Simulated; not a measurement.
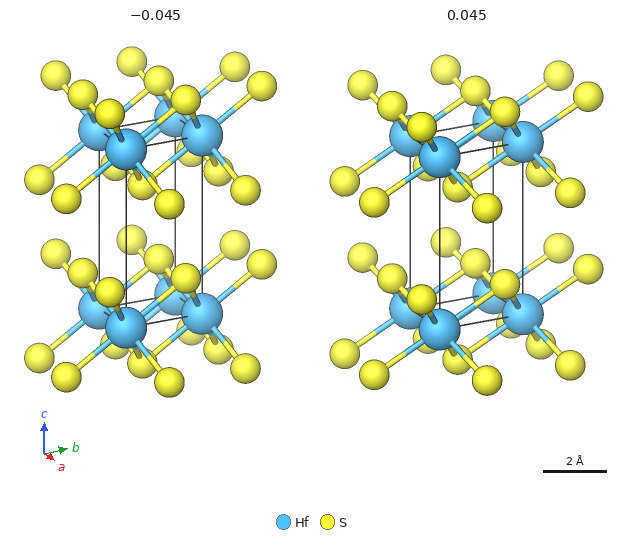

Solid HfS2 (set up in P-3m1), under biaxial strain in the a–b plane (c and atoms relaxed), with energies (extrapolated to zero smearing) counted from the relaxed crystal, which is the row at zero. The picture shows the first and the last member. Style: ball-and-stick. Shown: the cell of the calculation, slightly off an axis.

Computed with an electronic-structure code: DFT PBE+D3(BJ), scalar-relativistic, plane waves, PAW. (plane-wave cutoff 420 eV; k-point mesh 12 × 12 × 6; occupations gaussian; smearing width 0.02 eV; no spin polarisation; force threshold 0.008 eV/Å)

```csv
strain,energy (meV/atom),a (Å),c (Å),band gap (eV)
−0.045,50.17,3.444,5.847,0.28
−0.03,21.56,3.498,5.825,0.55
−0.015,?,?,?,?
0.0,0.00,3.606,5.770,0.85
0.015,4.96,3.660,5.733,0.93
0.03,19.17,3.714,5.695,1.01
0.045,41.74,3.768,5.655,1.07
```

### Estimate the missing row from the others, and compare with the calculation.

A parabola through three neighbouring rows (−0.045, −0.03, 0.0) gives, with Lagrange weights, (−0.3333)(50.17) + (1.0000)(21.56) + (0.3333)(0.00) = 4.84 meV/atom. The calculation gives 5.20 meV/atom (a = 3.552 Å, c = 5.798 Å). The estimate is 0.36 meV/atom too low. For the gap a parabola through the rows −0.045, −0.03, 0.0 gives 0.74 eV, and the calculation 0.76 eV (semilocal gaps, lower than measured ones as a rule). From the first member to the last: Hf–Hf 3.444 → 3.768 Å, Hf–S 2.507 → 2.576 Å.

The whole series:

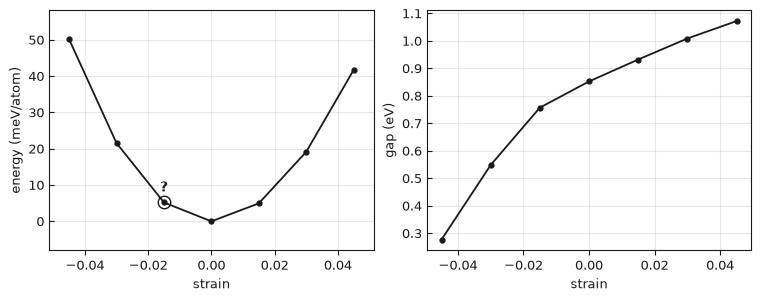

Wall-clock times with 3 atoms in the input, where recorded: PBE+D3(BJ) single point, 2.2 s on one thread of AMD EPYC 9R45 (Zen 5); PBE+D3(BJ) cell relaxation (6 runs), 31 to 52 s each on one thread of Arm Neoverse V2. Launch command: `dft run input.yaml --threads 1 --pin off --max-ram 2560MiB --backend cpu --events-out ev --progress --plain --runs-dir out`. Each time covers all that its run computed. The hosts were shared, and the program was a development build.
